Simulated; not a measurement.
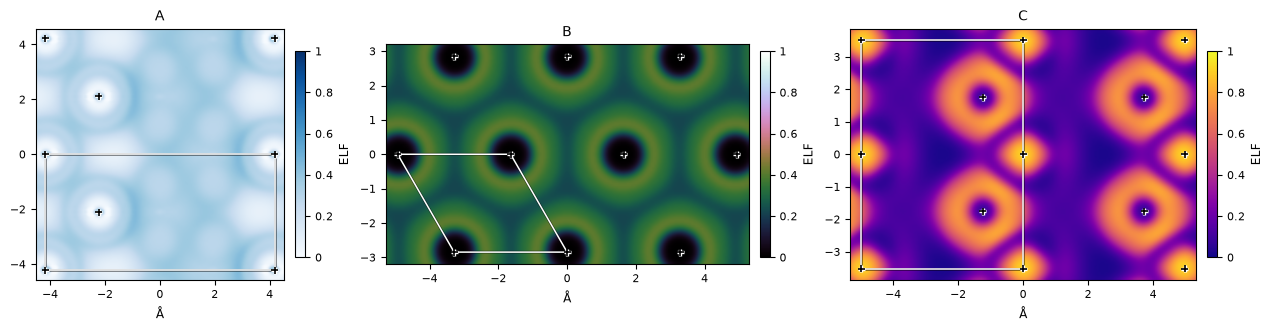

The electron localisation function of 3 systems, each on a plane through atoms (crosses mark nuclei in the plane).

The calculation used DFT PBEsol, scalar-relativistic, plane waves, PAW.

System 1: Pb, the (001) plane of the conventional cell. Space group R-3m.

```
Pb
1.0
     2.32417    0.00000   -2.32417
    -2.32417    2.32417    0.00000
     5.57801    5.57801    5.57801
Pb
3
Direct
  0.00000 0.00000 0.00000
  0.66667 0.33333 0.33333
  0.33333 0.66667 0.66667
```

System 2: MnSe, the (110) plane of the conventional cell. Space group F-43m; computed pressure about 25 GPa in this cell; the program warned that a starting moment wasn't kept; spin-polarised, but the moments vanished.

```
CELL_PARAMETERS angstrom
4.97446 0.00000 0.00000
0.00000 0.00000 -4.97446
0.00000 4.97446 0.00000
ATOMIC_POSITIONS crystal
Mn 0.50000 0.50000 0.00000
Mn 0.00000 0.50000 0.50000
Mn 0.00000 0.00000 0.00000
Mn 0.50000 0.00000 0.50000
Se 0.75000 0.75000 0.25000
Se 0.25000 0.75000 0.75000
Se 0.25000 0.25000 0.25000
Se 0.75000 0.25000 0.75000
```

System 3: Ga, the (101) plane of the conventional cell. Space group Cmcm.

Q: Which map belongs to which system?

A: Panel A is system 3, Ga: the plane holds Ga. Ga–Ga (2.88 Å): the ELF is about 0.40 at the midpoint. Panel B is system 1, Pb: the plane holds Pb. Pb–Pb (3.29 Å): the ELF is about 0.25 at the midpoint; no localised pair shows between them. Panel C is system 2, MnSe: the plane holds Mn and Se. Mn–Se (2.15 Å): the ELF is about 0.50 at the midpoint.

Timing: 3 timed runs behind this took 14 s to 3.3 min of wall time each, on one thread of Arm Neoverse V1 or Arm Neoverse V2. Launch command: `dft run input.yaml --threads 1 --pin off --max-ram 2560MiB --backend cpu --events-out ev --progress --plain --runs-dir out`. The hosts were shared with other jobs. The program was a development build.
